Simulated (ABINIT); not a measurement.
## Electronic-structure run, with input and output: ScAl3 (part 3 of 3)

The same run, continued: ScAl3 (Pm-3m, 4 atoms in the cell); Kohn-Sham DFT of a periodic cell, PBEsol, PseudoDojo NC SR PBEsol v0.4 stringent, no spin polarisation (ABINIT 10.8.3); cutoff 1061.24 eV, 7×7×7 k-mesh, fermi-dirac of 0.05 eV. The structure derives from a Materials Project entry.

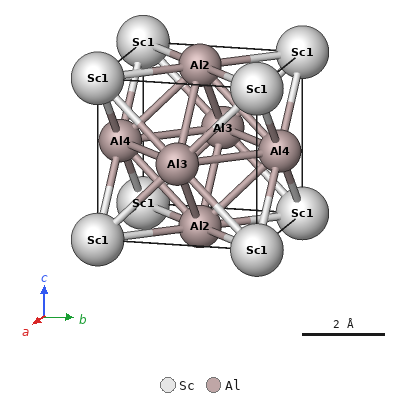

**Figure 1.** The input geometry (ball-and-stick view of the cell of the calculation, seen slightly off an axis; atoms are numbered from 1 in the order of the input).

**Log, continued**
```
  3.9769E-01  3.9769E-01  4.5092E-01  4.5092E-01  4.5092E-01  7.0188E-01
 Non-SCF case, kpt   32 (  0.43750  0.50000  0.43750), residuals and eigenvalues=
  5.89E-13  8.75E-13  6.79E-13  7.34E-13  2.54E-13  3.00E-13  4.48E-13  9.60E-13
  4.15E-13  3.05E-13  4.83E-13  4.73E-13  9.00E-13  2.73E-13  3.58E-13  3.00E-13
  8.36E-13  1.91E-05
 -1.4899E+00 -7.1166E-01 -7.1162E-01 -7.1161E-01  1.0377E-01  1.2219E-01
  1.2896E-01  1.5825E-01  1.9447E-01  1.9505E-01  2.0195E-01  3.4504E-01
  3.9770E-01  3.9823E-01  4.5008E-01  4.5097E-01  4.5151E-01  6.6025E-01
 Non-SCF case, kpt   33 (  0.37500  0.50000  0.37500), residuals and eigenvalues=
  4.02E-13  1.53E-13  8.97E-13  7.71E-13  6.07E-13  4.81E-13  4.72E-13  1.49E-13
  7.64E-13  7.55E-14  3.94E-13  8.47E-13  6.48E-13  7.20E-13  5.05E-13  9.09E-13
  9.86E-13  4.55E-06
 -1.4899E+00 -7.1170E-01 -7.1152E-01 -7.1151E-01  7.8031E-02  1.0947E-01
  1.3608E-01  1.7400E-01  1.9836E-01  1.9958E-01  2.2752E-01  3.6457E-01
  3.9816E-01  3.9916E-01  4.4742E-01  4.5084E-01  4.5578E-01  6.0505E-01
 Non-SCF case, kpt   34 (  0.31250  0.50000  0.31250), residuals and eigenvalues=
  2.84E-13  2.51E-13  3.90E-13  3.65E-13  3.66E-13  6.78E-13  3.23E-13  3.55E-13
  5.38E-13  1.85E-13  5.23E-13  6.83E-13  4.54E-13  6.50E-13  5.23E-13  8.41E-13
  4.92E-13  1.31E-09
 -1.4899E+00 -7.1175E-01 -7.1138E-01 -7.1135E-01  5.5483E-02  9.1610E-02
  1.4782E-01  1.8516E-01  2.0397E-01  2.1249E-01  2.6392E-01  3.7950E-01
  3.9832E-01  3.9987E-01  4.4237E-01  4.4941E-01  4.7200E-01  5.5142E-01
 Non-SCF case, kpt   35 (  0.25000  0.50000  0.25000), residuals and eigenvalues=
  4.29E-13  2.99E-13  8.13E-13  8.12E-13  1.61E-13  1.03E-13  6.36E-13  4.29E-13
  9.49E-13  3.87E-13  8.67E-13  8.81E-13  5.22E-13  6.80E-13  5.48E-13  6.21E-13
  4.05E-11  1.39E-09
 -1.4899E+00 -7.1181E-01 -7.1119E-01 -7.1116E-01  3.6761E-02  7.2989E-02
  1.6392E-01  1.9670E-01  2.1188E-01  2.3267E-01  3.0339E-01  3.8332E-01
  3.9239E-01  3.9985E-01  4.3266E-01  4.4449E-01  5.0451E-01  5.0500E-01
 Non-SCF case, kpt   36 (  0.18750  0.50000  0.18750), residuals and eigenvalues=
  6.88E-13  8.74E-13  7.88E-13  7.06E-13  2.48E-13  2.67E-13  3.94E-13  8.13E-13
  4.98E-13  6.03E-13  8.45E-13  9.36E-13  5.81E-13  9.42E-13  7.27E-13  9.59E-13
  1.17E-09  1.80E-05
 -1.4899E+00 -7.1188E-01 -7.1100E-01 -7.1097E-01  2.2093E-02  5.6554E-02
  1.8390E-01  2.0964E-01  2.2188E-01  2.5866E-01  3.3904E-01  3.7940E-01
  3.8257E-01  3.9576E-01  4.1196E-01  4.3588E-01  4.7247E-01  5.4150E-01
 Non-SCF case, kpt   37 (  0.12500  0.50000  0.12500), residuals and eigenvalues=
  5.70E-13  9.35E-13  4.37E-13  3.00E-13  2.40E-13  2.67E-13  7.94E-13  4.37E-13
  4.37E-13  7.14E-13  9.70E-13  6.73E-13  8.15E-13  7.15E-13  9.44E-13  7.03E-13
  3.81E-09  5.15E-06
 -1.4900E+00 -7.1193E-01 -7.1083E-01 -7.1081E-01  1.1578E-02  4.3952E-02
  2.0657E-01  2.2316E-01  2.3310E-01  2.8865E-01  3.5809E-01  3.6191E-01
  3.7970E-01  3.8026E-01  3.8902E-01  4.3423E-01  4.5799E-01  5.3371E-01
 Non-SCF case, kpt   38 (  0.06250  0.50000  0.06250), residuals and eigenvalues=
  8.94E-13  4.61E-13  5.93E-13  3.61E-13  5.75E-13  6.62E-13  6.44E-13  8.13E-13
  2.89E-13  6.58E-13  9.11E-13  7.35E-13  9.14E-13  5.40E-13  5.09E-13  4.54E-13
  8.57E-11  9.48E-10
 -1.4900E+00 -7.1197E-01 -7.1071E-01 -7.1070E-01  5.2569E-03  3.6086E-02
  2.2853E-01  2.3463E-01  2.4324E-01  3.1945E-01  3.4614E-01  3.4875E-01
  3.5609E-01  3.7343E-01  3.8289E-01  4.4478E-01  4.5226E-01  5.0494E-01
 Non-SCF case, kpt   39 (  0.00000  0.50000  0.00000), residuals and eigenvalues=
  7.05E-13  4.23E-13  9.81E-13  4.78E-13  3.50E-13  2.50E-13  6.80E-13  9.58E-13
  4.82E-13  9.94E-13  9.10E-13  8.80E-13  7.28E-13  8.62E-13  4.58E-13  7.45E-13
  2.27E-10  2.76E-09
 -1.4900E+00 -7.1198E-01 -7.1066E-01 -7.1066E-01  3.1485E-03  3.3416E-02
  2.3945E-01  2.3945E-01  2.4771E-01  3.3448E-01  3.3949E-01  3.3949E-01
  3.5219E-01  3.6225E-01  3.8148E-01  4.5066E-01  4.5066E-01  4.9279E-01

--- !ResultsGS
iteration_state: {dtset: 2, }
comment   : Summary of ground state results
lattice_vectors:
- [  7.7248349,   0.0000000,   0.0000000, ]
- [  0.0000000,   7.7248349,   0.0000000, ]
- [  0.0000000,   0.0000000,   7.7248349, ]
lattice_lengths: [   7.72483,    7.72483,    7.72483, ]
lattice_angles: [ 90.000,  90.000,  90.000, ] # degrees, (23, 13, 12)
lattice_volume:   4.6096464E+02
convergence: {deltae:  0.000E+00, res2:  0.000E+00, residm:  9.994E-13, diffor:  0.000E+00, }
etotal    :  -5.53563930E+01
entropy   :   0.00000000E+00
fermie    :   2.98967626E-01
cartesian_stress_tensor: null
pressure_GPa: null
xred      :
- [  0.0000E+00,   0.0000E+00,   0.0000E+00, Sc]
- [  5.0000E-01,   5.0000E-01,   0.0000E+00, Al]
- [  0.0000E+00,   5.0000E-01,   5.0000E-01, Al]
- [  5.0000E-01,   0.0000E+00,   5.0000E-01, Al]
cartesian_forces: null
force_length_stats: {min: null, max: null, mean: null, }
...

 Integrated electronic density in atomic spheres:
 ------------------------------------------------
 Atom  Sphere_radius  Integrated_density
    1        2.00000          8.55339075
    2        2.00000          0.89927404
    3        2.00000          0.89927404
    4        2.00000          0.89927404
================================================================================

 ----iterations are completed or convergence reached----

 Mean square residual over all n,k,spin=   61.271E-14; max=  99.936E-14
 reduced coordinates (array xred) for    4 atoms
       0.000000000000      0.000000000000      0.000000000000
       0.500000000000      0.500000000000      0.000000000000
       0.000000000000      0.500000000000      0.500000000000
       0.500000000000      0.000000000000      0.500000000000

 cartesian coordinates (angstrom) at end:
    1      0.00000000000000     0.00000000000000     0.00000000000000
    2      2.04390328360126     2.04390328360126     0.00000000000000
    3      0.00000000000000     2.04390328360126     2.04390328360126
    4      2.04390328360126     0.00000000000000     2.04390328360126
 length scales=  7.724834867700  7.724834867700  7.724834867700 bohr
              =  4.087806567203  4.087806567203  4.087806567203 angstroms
 Eigenvalues (   eV  ) for nkpt=  39  k points:
 kpt#   1, nband= 18, wtk=  1.00000, kpt=  0.0000  0.0000  0.0000 (reduced coord)
 -40.54566  -19.34081  -19.34081  -19.34081   -1.78586    5.60452    5.60452    6.42501
   6.42501    6.42501    9.46919    9.52444    9.52444    9.52444   13.00514   13.00514
  13.51518   13.51518
 kpt#   2, nband= 18, wtk=  1.00000, kpt=  0.0000  0.0833  0.0000 (reduced coord)
 -40.54557  -19.34304  -19.34063  -19.34063   -1.72181    5.01498    5.65465    6.43278
   6.43278    6.83506    9.48595    9.48595    9.54458    9.74565   12.37537   13.08478
  13.57470   13.57470
 kpt#   3, nband= 18, wtk=  1.00000, kpt=  0.0000  0.1667  0.0000 (reduced coord)
 -40.54532  -19.34912  -19.34015  -19.34015   -1.53103    4.07279    5.80201    6.45298
   6.45298    7.36227    9.39639    9.39639    9.60099   10.38861   11.50538   13.36438
  13.57056   13.57056
 kpt#   4, nband= 18, wtk=  1.00000, kpt=  0.0000  0.2500  0.0000 (reduced coord)
 -40.54499  -19.35742  -19.33949  -19.33949   -1.21790    3.10556    6.03549    6.47783
   6.47783    7.89595    9.30723    9.30723    9.68159   10.65383   10.97300   13.20935
  13.20935   13.97028
 kpt#   5, nband= 18, wtk=  1.00000, kpt=  0.0000  0.3333  0.0000 (reduced coord)
 -40.54466  -19.36570  -19.33883  -19.33883   -0.79198    2.18929    6.32754    6.49895
   6.49895    8.49166    9.25398    9.25398    9.76679    9.89757   11.11595   12.73556
  12.73556   13.81669
 kpt#   6, nband= 18, wtk=  1.00000, kpt=  0.0000  0.4167  0.0000 (reduced coord)
 -40.54441  -19.37176  -19.33835  -19.33835   -0.28239    1.37866    6.51169    6.51169
   6.61010    9.13917    9.23843    9.23843    9.32878    9.83248   10.76690   12.38865
  12.38865   13.48818
 kpt#   7, nband= 18, wtk=  1.00000, kpt=  0.0000  0.5000  0.0000 (reduced coord)
 -40.54432  -19.37397  -19.33817  -19.33817    0.08568    0.90929    6.51572    6.51572
   6.74056    9.10175    9.23809    9.23809    9.58357    9.85730   10.38072   12.26297
  12.26297   13.40961
 kpt#   8, nband= 18, wtk=  1.00000, kpt=  0.0833  0.5000  0.0000 (reduced coord)
 -40.54424  -19.37366  -19.34027  -19.33800    0.13661    0.97395    6.10780    6.56406
   6.61817    8.93068    9.14467    9.34913    9.76004   10.23795   10.40490   12.07525
  12.34787   13.67753
 kpt#   9, nband= 18, wtk=  1.00000, kpt=  0.1667  0.5000  0.0000 (reduced coord)
 -40.54401  -19.37281  -19.34599  -19.33753    0.28850    1.16539    5.29134    6.22512
   6.70701    8.51131    9.06998    9.48662   10.39803   10.45506   10.87613   11.57292
  12.69174   13.93041
 kpt#  10, nband= 18, wtk=  1.00000, kpt=  0.2500  0.5000  0.0000 (reduced coord)
 -40.54369  -19.37167  -19.35380  -19.33689    0.53771    1.47522    4.42209    5.59977
   6.93692    8.15978    9.22027    9.54472   10.51293   10.90831   10.94633   11.58883
  13.41307   13.49015
 kpt#  11, nband= 18, wtk=  1.00000, kpt=  0.3333  0.5000  0.0000 (reduced coord)
 -40.54337  -19.37051  -19.36159  -19.33625    0.87360    1.88466    3.61414    4.87882
   7.23324    7.90017    9.57895    9.57937   10.23375   10.57212   11.29777   12.34335
  12.77861   13.95476
 kpt#  12, nband= 18, wtk=  1.00000, kpt=  0.4167  0.5000  0.0000 (reduced coord)
 -40.54314  -19.36967  -19.36728  -19.33577    1.25646    2.34025    2.94015    4.20792
   7.53693    7.74150    9.59357    9.68185   10.03460   10.63694   11.55135   12.05847
  13.09801   13.71844
 kpt#  13, nband= 18, wtk=  1.00000, kpt=  0.5000  0.5000  0.0000 (reduced coord)
 -40.54306  -19.36936  -19.36936  -19.33560    1.48826    2.61024    2.61024    3.86217
   7.68815    7.68815    9.44489    9.59687   10.28562   10.71248   11.66223   11.66223
  13.55406   13.57960
 kpt#  14, nband= 18, wtk=  1.00000, kpt=  0.4375  0.4375  0.0000 (reduced coord)
 -40.54315  -19.36843  -19.36827  -19.33580    1.18816    2.64359    2.66411    4.27060
   7.52996    7.73687    9.54588    9.71084   10.08506   10.56544   11.80422   11.85416
  13.06496   13.75908
 kpt#  15, nband= 18, wtk=  1.00000, kpt=  0.3750  0.3750  0.0000 (reduced coord)
 -40.54343  -19.36570  -19.36518  -19.33636    0.56560    2.82547    2.83383    5.11005
   7.22200    7.88094    9.09900   10.15760   10.26289   10.33055   11.90526   12.25567
  12.31810   14.28174
 kpt#  16, nband= 18, wtk=  1.00000, kpt=  0.3125  0.3125  0.0000 (reduced coord)
 -40.54384  -19.36145  -19.36055  -19.33720   -0.08843    3.09352    3.18352    6.01428
   6.93029    8.11340    8.54982    9.87049   10.53719   11.01341   11.73980   11.86824
  12.65467   14.27747
 kpt#  17, nband= 18, wtk=  1.00000, kpt=  0.2500  0.2500  0.0000 (reduced coord)
 -40.54434  -19.35614  -19.35509  -19.33819   -0.67247    3.46661    3.66437    6.67712
   6.70600    8.29598    8.42016    9.33146   10.79958   11.01047   11.79804   12.26043
  12.74419   13.98686
 kpt#  18, nband= 18, wtk=  1.00000, kpt=  0.1875  0.1875  0.0000 (reduced coord)
 -40.54484  -19.35052  -19.34962  -19.33919   -1.14900    3.94145    4.24426    6.55669
   6.75169    8.61306    8.62960    8.77524   10.29124   11.23250   11.70633   12.60371
  13.26503   13.48455
 kpt#  19, nband= 18, wtk=  1.00000, kpt=  0.1250  0.1250  0.0000 (reduced coord)
 -40.54527  -19.34552  -19.34499  -19.34004   -1.49963    4.51031    4.86478    6.47246
   6.56553    7.78215    9.12817    9.13209    9.88061   10.59078   11.95279   12.62446
  13.77605   13.87651
 kpt#  20, nband= 18, wtk=  1.00000, kpt=  0.0625  0.0625  0.0000 (reduced coord)
 -40.54555  -19.34205  -19.34190  -19.34061   -1.71384    5.14625    5.39327    6.43483
   6.44026    6.95317    9.41386    9.42994    9.61606    9.81463   12.49675   12.81996
  13.59238   13.76767
 kpt#  21, nband= 18, wtk=  1.00000, kpt=  0.0000  0.0000  0.0000 (reduced coord)
 -40.54566  -19.34081  -19.34081  -19.34081   -1.78586    5.60452    5.60452    6.42501
   6.42501    6.42501    9.46919    9.52444    9.52444    9.52444   13.00514   13.00514
  13.51518   13.51518
 kpt#  22, nband= 18, wtk=  1.00000, kpt=  0.0500  0.0500  0.0500 (reduced coord)
 -40.54556  -19.34159  -19.34144  -19.34144   -1.71672    5.28894    5.28894    6.18701
   6.80420    6.80420    9.43737    9.43737    9.55068    9.83861   12.66093   12.66093
  13.57230   13.86420
 kpt#  23, nband= 18, wtk=  1.00000, kpt=  0.1000  0.1000  0.1000 (reduced coord)
 -40.54528  -19.34381  -19.34327  -19.34327   -1.51104    4.82185    4.82185    5.69001
   7.41352    7.41352    9.21778    9.21778    9.66483   10.66419   12.31018   12.31018
  13.74423   13.85714
 kpt#  24, nband= 18, wtk=  1.00000, kpt=  0.1500  0.1500  0.1500 (reduced coord)
 -40.54484  -19.34710  -19.34608  -19.34608   -1.17413    4.40857    4.40857    5.18347
   7.77282    7.77282    9.14879    9.14879    9.83356   11.42576   12.15987   12.15987
  12.70405   13.99257
 kpt#  25, nband= 18, wtk=  1.00000, kpt=  0.2000  0.2000  0.2000 (reduced coord)
 -40.54430  -19.35095  -19.34955  -19.34955   -0.71494    4.07374    4.07374    4.77023
   7.51125    7.51125    9.59674    9.59674    9.98161   10.69055   12.17254   12.17254
  13.23414   13.73746
 kpt#  26, nband= 18, wtk=  1.00000, kpt=  0.2500  0.2500  0.2500 (reduced coord)
 -40.54371  -19.35485  -19.35333  -19.35333   -0.14649    3.81931    3.81931    4.48942
   6.98636    6.98636    9.24008   10.17325   10.17325   10.35782   12.23382   12.23382
  13.84974   13.88829
 kpt#  27, nband= 18, wtk=  1.00000, kpt=  0.3000  0.3000  0.3000 (reduced coord)
 -40.54313  -19.35837  -19.35702  -19.35702    0.51375    3.64064    3.64064    4.35377
   6.44627    6.44627    8.03542   10.45492   10.58130   10.58130   12.24025   12.24025
  13.59312   14.45209
 kpt#  28, nband= 18, wtk=  1.00000, kpt=  0.3500  0.3500  0.3500 (reduced coord)
 -40.54261  -19.36124  -19.36028  -19.36028    1.24353    3.52890    3.52890    4.35168
   5.97065    5.97065    6.91735   10.34536   10.77613   10.77613   12.22746   12.22746
  12.82441   15.48137
 kpt#  29, nband= 18, wtk=  1.00000, kpt=  0.4000  0.4000  0.4000 (reduced coord)
 -40.54221  -19.36331  -19.36281  -19.36281    2.01681    3.47085    3.47085    4.41049
   5.59908    5.59908    5.96276    9.90529   10.83018   10.83018   12.23814   12.23814
  12.40596   16.77018
 kpt#  30, nband= 18, wtk=  1.00000, kpt=  0.4500  0.4500  0.4500 (reduced coord)
 -40.54195  -19.36455  -19.36442  -19.36442    2.80412    3.44873    3.44873    4.24993
   5.36046    5.36046    5.38013    9.38064   10.82792   10.82792   12.25991   12.25991
  12.28780   18.15539
 kpt#  31, nband= 18, wtk=  1.00000, kpt=  0.5000  0.5000  0.5000 (reduced coord)
 -40.54186  -19.36497  -19.36497  -19.36497    3.44417    3.44417    3.44417    3.75987
   5.27770    5.27770    5.27770    9.15040   10.82169   10.82169   12.27013   12.27013
  12.27013   19.09919
 kpt#  32, nband= 18, wtk=  1.00000, kpt=  0.4375  0.5000  0.4375 (reduced coord)
 -40.54195  -19.36530  -19.36409  -19.36395    2.82384    3.32489    3.50909    4.30608
   5.29180    5.30747    5.49528    9.38909   10.82207   10.83634   12.24718   12.27162
  12.28618   17.96619
 kpt#  33, nband= 18, wtk=  1.00000, kpt=  0.3750  0.5000  0.3750 (reduced coord)
 -40.54221  -19.36626  -19.36152  -19.36104    2.12334    2.97870    3.70287    4.73466
   5.39770    5.43096    6.19109    9.92039   10.83443   10.86161   12.17495   12.26810
  12.40244   16.46418
 kpt#  34, nband= 18, wtk=  1.00000, kpt=  0.3125  0.5000  0.3125 (reduced coord)
 -40.54261  -19.36770  -19.35752  -19.35670    1.50976    2.49285    4.02228    5.03835
   5.55031    5.78214    7.18167   10.32664   10.83871   10.88099   12.03741   12.22918
  12.84372   15.00492
 kpt#  35, nband= 18, wtk=  1.00000, kpt=  0.2500  0.5000  0.2500 (reduced coord)
 -40.54307  -19.36942  -19.35254  -19.35158    1.00031    1.98614    4.46062    5.35258
   5.76567    6.33123    8.25557   10.43077   10.67755   10.88052   11.77317   12.09506
  13.72849   13.74182
 kpt#  36, nband= 18, wtk=  1.00000, kpt=  0.1875  0.5000  0.1875 (reduced coord)
 -40.54355  -19.37114  -19.34727  -19.34644    0.60119    1.53893    5.00422    5.70469
   6.03765    7.03857    9.22587   10.32401   10.41022   10.76911   11.21011   11.86094
  12.85665   14.73500
 kpt#  37, nband= 18, wtk=  1.00000, kpt=  0.1250  0.5000  0.1250 (reduced coord)
 -40.54395  -19.37262  -19.34258  -19.34210    0.31504    1.19601    5.62115    6.07237
   6.34308    7.85454    9.74416    9.84818   10.33222   10.34729   10.58578   11.81605
  12.46251   14.52297
 kpt#  38, nband= 18, wtk=  1.00000, kpt=  0.0625  0.5000  0.0625 (reduced coord)
 -40.54423  -19.37362  -19.33934  -19.33919    0.14305    0.98194    6.21874    6.38460
   6.61902    8.69280    9.41901    9.48986    9.68958   10.16161   10.41886   12.10299
  12.30666   13.74012
 kpt#  39, nband= 18, wtk=  1.00000, kpt=  0.0000  0.5000  0.0000 (reduced coord)
 -40.54432  -19.37397  -19.33817  -19.33817    0.08568    0.90929    6.51572    6.51572
   6.74056    9.10175    9.23809    9.23809    9.58357    9.85730   10.38072   12.26297
  12.26297   13.40961

== END DATASET(S) ==============================================================
================================================================================

 -outvars: echo values of variables after computation  --------
            acell      7.7248348677E+00  7.7248348677E+00  7.7248348677E+00 Bohr
           etotal1    -5.5356392986E+01
            fcart1    -0.0000000000E+00 -0.0000000000E+00 -0.0000000000E+00
                      -0.0000000000E+00 -0.0000000000E+00 -0.0000000000E+00
                      -0.0000000000E+00 -0.0000000000E+00 -0.0000000000E+00
                      -0.0000000000E+00 -0.0000000000E+00 -0.0000000000E+00
           strten1     4.2166545416E-05  4.2166545416E-05  4.2166545416E-05
                       0.0000000000E+00  0.0000000000E+00  0.0000000000E+00
           xangst      0.0000000000E+00  0.0000000000E+00  0.0000000000E+00
                       2.0439032836E+00  2.0439032836E+00  0.0000000000E+00
                       0.0000000000E+00  2.0439032836E+00  2.0439032836E+00
                       2.0439032836E+00  0.0000000000E+00  2.0439032836E+00
             xred      0.0000000000E+00  0.0000000000E+00  0.0000000000E+00
                       5.0000000000E-01  5.0000000000E-01  0.0000000000E+00
                       0.0000000000E+00  5.0000000000E-01  5.0000000000E-01
                       5.0000000000E-01  0.0000000000E+00  5.0000000000E-01
 Calculation completed.
```

The run was set up as follows.

**Input file**
```
ndtset 2

pp_dirpath "./"
pseudos "Sc.upf, Al.upf"

acell 7.7248348677 7.7248348677 7.7248348677
rprim
     1.0000000000     0.0000000000     0.0000000000
     0.0000000000     1.0000000000     0.0000000000
     0.0000000000     0.0000000000     1.0000000000
ntypat 2
znucl 21 13
natom 4
typat 1 2 2 2
xred
     0.0000000000     0.0000000000     0.0000000000
     0.5000000000     0.5000000000     0.0000000000
     0.0000000000     0.5000000000     0.5000000000
     0.5000000000     0.0000000000     0.5000000000

ecut 1061.244064 eV

ixc -116133

occopt 3
tsmear 0.00183747

nstep 100

iomode 3
prtwf 0
prteig 0
prtebands 0
enunit 1
prtden1 1

kptopt1 1
ngkpt1 7 7 7
nshiftk1 1
shiftk1 0.0 0.0 0.0
nband1 14
tolvrs1 1.0e-10

iscf2 -2
getden2 1
nband2 18
nbdbuf2 2
tolwfr2 1.0e-12
kptopt2 -5
ndivsm2 6
prteig2 1
kptbounds2
     0.0000000000     0.0000000000     0.0000000000
     0.0000000000     0.5000000000     0.0000000000
     0.5000000000     0.5000000000     0.0000000000
     0.0000000000     0.0000000000     0.0000000000
     0.5000000000     0.5000000000     0.5000000000
     0.0000000000     0.5000000000     0.0000000000
```

Launch command:
```bash
abinit run.abi > log 2>&1
```

**Results in brief**

```csv
quantity,value
outcome,converged
space group (tolerance 0.01 Å),Pm-3m (221)
electrons treated,20
free energy,−1506.3242 eV
Fermi energy,8.135 eV
gap on the k-point mesh,none (metallic)
pressure,−1.24 GPa
largest force (length of the vector),under 0.001 eV/Å
hardware,"1 thread of Arm Neoverse V2, 24 GiB of memory available, shared host"
wall time,2.2 min
peak memory,0.13 GiB
```
